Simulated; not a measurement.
## HfN: 5 runs along one coordinate

System: HfN (I4mm, 2 atoms in the cell).
Method: DFT LDA, scalar-relativistic, plane waves, PAW, PAW set soft_1, no spin polarisation.

The 5 runs differ only in the geometry, by a strain of the cell at fixed fractional positions. Against run 3, the strain is εxx = η and εyy = η. The structure derives from an entry of the Crystallography Open Database.

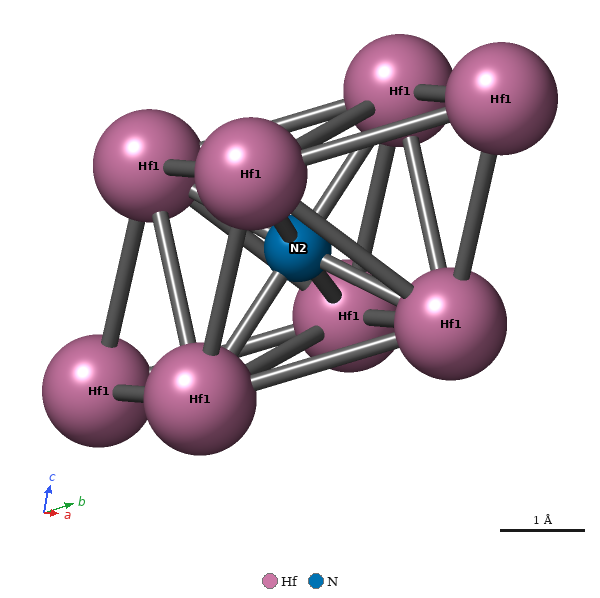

Figure 1. The structure of run 3 (ball-and-stick view of the cell of the calculation, seen at an oblique angle; atoms are numbered from 1 in the order of the input).

### Input of run 3
```yaml
crystal:
  lattice:
    - [0.0, 2.2339756793, 2.2339756793]
    - [2.2339756793, 0.0, 2.2339756793]
    - [2.2339756793, 2.2339756793, 0.0]
  atoms:
    - { symbol: Hf, position: [-0.0007903877, 0.0007903877, 0.0007903877] }
    - { symbol: "N", position: [0.5100717301, 0.4899282699, 0.4899282699] }
basis:
  ecutwfc: 520.0
kpoints:
  mp_grid: { grid: [18, 18, 18] }
hamiltonian:
  xc: lda
  pseudopotentials: { kind: paw, paw: { folder: soft_1 } }
scf:
  occupations: { method: gaussian, width: 0.15 }
output:
  forces: true
  stress: true
  eigenvalues: true
```

Command:
```bash
dft run input.yaml --threads 1 --pin off --max-ram 2048MiB --backend cpu --events-out ev --progress --plain --runs-dir out
```

Lattice vectors (Å) and fractional positions of run 3:
```
   0.000000    2.233976    2.233976
   2.233976    0.000000    2.233976
   2.233976    2.233976    0.000000
Hf -0.000790  0.000790  0.000790
N   0.510072  0.489928  0.489928
```

Run 4 differs from it as follows:
```diff
-    - [0.0, 2.2339756793, 2.2339756793]
-    - [2.2339756793, 0.0, 2.2339756793]
-    - [2.2339756793, 2.2339756793, 0.0]
+    - [0.0, 2.2786551929, 2.2339756793]
+    - [2.2786551929, 0.0, 2.2339756793]
+    - [2.2786551929, 2.2786551929, 0.0]
```

### Results, with one run withheld

| run | strain parameter η (%) | free energy per atom, from the lowest run given (meV) | pressure (GPa) |
| --- | --- | --- | --- |
| 1 | −4.0000 | 104.84 | 31.12 |
| 2 | −2.0000 | 25.05 | 14.00 |
| 3 | 0.0000 | 0.00 | 0.36 |
| 4 | 2.0000 | ? | ? |
| 5 | 4.0000 | 73.04 | −18.86 |

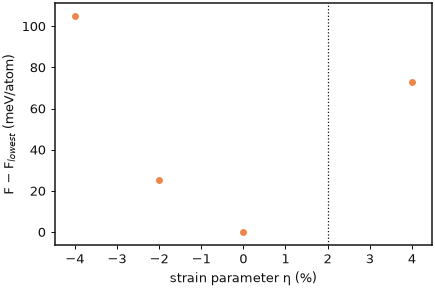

Figure 2. Free energy per atom of the runs given; the dotted line marks run 4.

Estimate the energy of run 4 from the others.

A quadratic polynomial in the coordinate, fitted to the 4 runs given, misses them by at most 2.99 meV per atom. With x = η + 0.5000, it reads F = 1.0723 − 9.4637 x + 5.6755 x² (meV per atom). At run 4 it gives 12.88 meV per atom, and the run itself gives 18.91. The fit has its minimum at η = 0.3337 %.

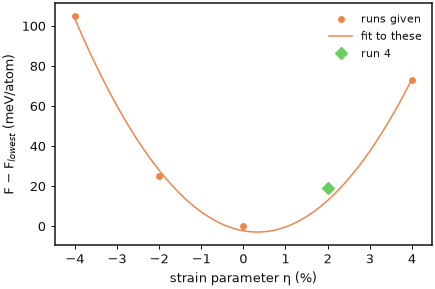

Figure 3. The fit and the withheld run.

### Output, shortened to warnings, some set-up lines, iterations and results (run 4)
```
Warning: [file] the record states the generating functional pbe (its physics header spells it `PBE`), which answers neither for hamiltonian.xc's functional nor for the lda family's — results may be inconsistent (PPs are generated against a specific XC)
Warning: [file] the record states the generating functional pbe (its physics header spells it `PBE`), which answers neither for hamiltonian.xc's functional nor for the lda family's — results may be inconsistent (PPs are generated against a specific XC)
Basis set: ecut = 520 eV, 609 PW (Γ)
Symmetry: 4 space group operations
k-points: 865 of 5832 (time reversal used)
Initial density: superposition of atomic densities (chi_scale 0.1, normalization cell, long waves kept (reshape's long-wave potential 0.00 eV rms))
[...]
SCF iter   1: F=—  HF=-15855.284323 eV  |F-HF|=—  |Δ(HF+E_count)|=         —  Δρ=4.51e-2  dr2=2.61e-1  ethr=3.10e-3  ⟨swp⟩=4.5  Hψ=69791  notcnv=0
SCF iter   2: F=—  HF=-15855.248279 eV  |F-HF|=—  |Δ(HF+E_count)|=   3.60e-2  Δρ=2.74e-2  dr2=7.69e-2  ethr=8.43e-4  ⟨swp⟩=1.3  Hψ=24499  notcnv=0
SCF iter   3: F=—  HF=-15855.234389 eV  |F-HF|=—  |Δ(HF+E_count)|=   1.39e-2  Δρ=6.39e-3  dr2=8.94e-3  ethr=2.48e-4  ⟨swp⟩=1.0  Hψ=17216  notcnv=0
SCF iter   4: F=—  HF=-15855.232432 eV  |F-HF|=—  |Δ(HF+E_count)|=   1.96e-3  Δρ=2.39e-3  dr2=1.13e-3  ethr=2.88e-5  ⟨swp⟩=2.0  Hψ=29272  notcnv=0
SCF iter   5: F=—  HF=-15855.231533 eV  |F-HF|=—  |Δ(HF+E_count)|=   9.00e-4  Δρ=1.34e-3  dr2=2.09e-4  ethr=3.64e-6  ⟨swp⟩=2.4  Hψ=34727  notcnv=0  defer=114
SCF iter   6: F=—  HF=-15855.231548 eV  |F-HF|=—  |Δ(HF+E_count)|=   1.54e-5  Δρ=2.43e-4  dr2=9.74e-6  ethr=6.73e-7  ⟨swp⟩=2.3  Hψ=23944  notcnv=0  defer=114
SCF iter   7: F=—  HF=-15855.231541 eV  |F-HF|=—  |Δ(HF+E_count)|=   6.93e-6  Δρ=4.64e-5  dr2=2.81e-7  ethr=3.14e-8  ⟨swp⟩=2.0  Hψ=30037  notcnv=0  defer=114
SCF iter   8: F=-15855.231540 eV  HF=-15855.231541 eV  |F-HF|=7.39e-8  |Δ(HF+E_count)|=   4.80e-7  Δρ=1.17e-5  dr2=2.73e-8  ethr=3.23e-10  ⟨swp⟩=7.0  Hψ=89477  notcnv=0
SCF 1 converged in 8 iterations: F = -15855.231540 eV  dr2 = 2.73e-8
SCF converged after 8 iterations
Free energy (F): -15855.231540 eV
Harris-Foulkes:  -15855.231541 eV  (|F-HF|=7.39e-8)
Internal energy: -15855.224424 eV  (E = F + TS)
E sigma→0 (E₀):  -15855.227982 eV
Entropy (-TS):   -0.007117 eV (-3.558 meV/atom)
Fermi energy:    21.633272 eV
--- Per-component energies (eV) ---
  E_band       = 113.572067
  E_kinetic    = 538.495894
  E_local      = -5980.581312  (includes V_loc(G=0)·N_el)
  E_nonlocal   = 111.237809
  E_hartree    = 2933.191211
  E_xc         = -324.413228
  E_vxc        = -331.592078  (∫ρ·V_xc dr)
  E_paw        = -7574.613315  (= ΣΔE_a)
  E_vpaw       = -90.363054  (= ΣTr[D̂ρ^β])
  E_aug_tail   = 0.000035  (compensation charges beyond the density's cutoff)
  E_ewald      = -5561.078650
  E_core_change = 2.537132  (= ΣΔE_core)
  E_smearing   = -0.007117  (= −TS)
  E_closure    = -0.000000  (closes the sum)
  Σ components = -15855.231540   (vs F -15855.231540, Δ=0.00e0)
--- Forces (eV/Å), atoms counted from 1 ---
  atom   1  Hf    -0.49698867     0.00000000     0.00000000
  atom   2  N      0.49703205     0.00000000     0.00000000
  max |Σ_I F_I| component: 4.34e-5 eV/Å
--- Stress (GPa, compression-positive) ---
      -12.896783       0.000000       0.000000
        0.000000     -13.743162       0.000000
        0.000000       0.000000      -4.629466
  P = ⅓ Tr σ = -10.4231 GPa (-104.231 kbar)
```

The program warns: the PAW datasets were made with another functional. Spin–orbit coupling is left out, which matters for Hf. The cell holds an odd number of electrons but the run has no spin polarisation.

Time and hardware: 5 timed runs behind this (LDA single point; inputs of 2 atoms) took 63 to 92 s of wall time each (median 87 s), on one thread of Arm Neoverse N1. The hosts were shared with other jobs. The program was a development build.
